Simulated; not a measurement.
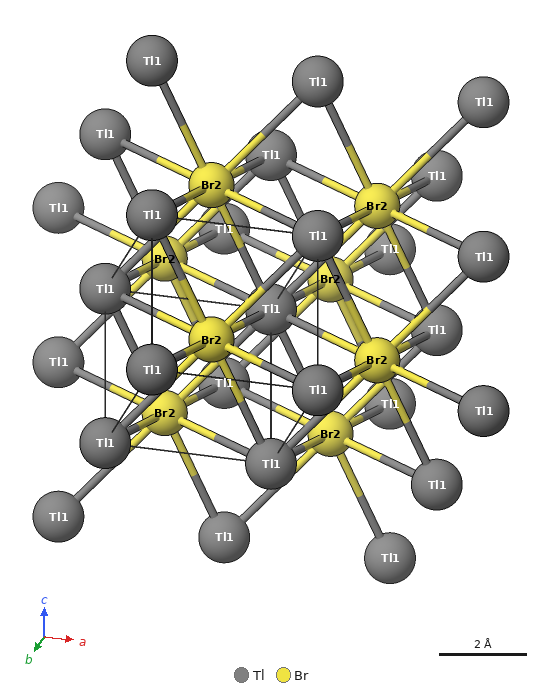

The starting point is a symmetric starting cell of TlBr. The picture is a ball-and-stick view of the cell of the calculation, repeated 2 × 2 × 2 with one cell outlined, seen from a free direction.

Theory: DFT PBE, scalar-relativistic, plane waves, PAW. Set-up: plane-wave cutoff 420 eV; k-point mesh 8 × 8 × 8; occupations gaussian; smearing width 0.02 eV; no spin polarisation.

Now this is done to it. All lengths are scaled by −3.4 % (volume −10.0 %), the atoms keeping their fractional coordinates. No relaxation follows. The starting cell wasn't computed here and needn't be at equilibrium, so the pressure needn't be due to the change alone.

### Predict the response.

The pressure is 5.0 GPa (not all of it need come from the change, since the unchanged cell can be under pressure at this level too). All forces vanish by symmetry. Near-neighbour distances before and after: Br–Tl 3.438 → 3.320 Å. The space group stays Pm-3m (No. 221).

The changed structure in the same view:

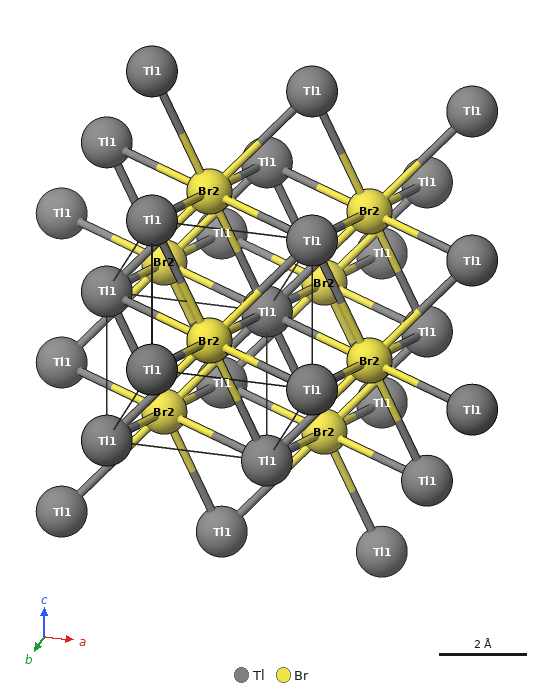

Time and hardware: the PBE single point behind this (2 atoms in its input) took 4.3 s of wall time on one thread (processor not recorded). Launch command: `dft run input.yaml --threads 1 --pin off --max-ram 1331MiB --backend cpu --events-out ev --progress --plain --runs-dir out`. The program was a development build.
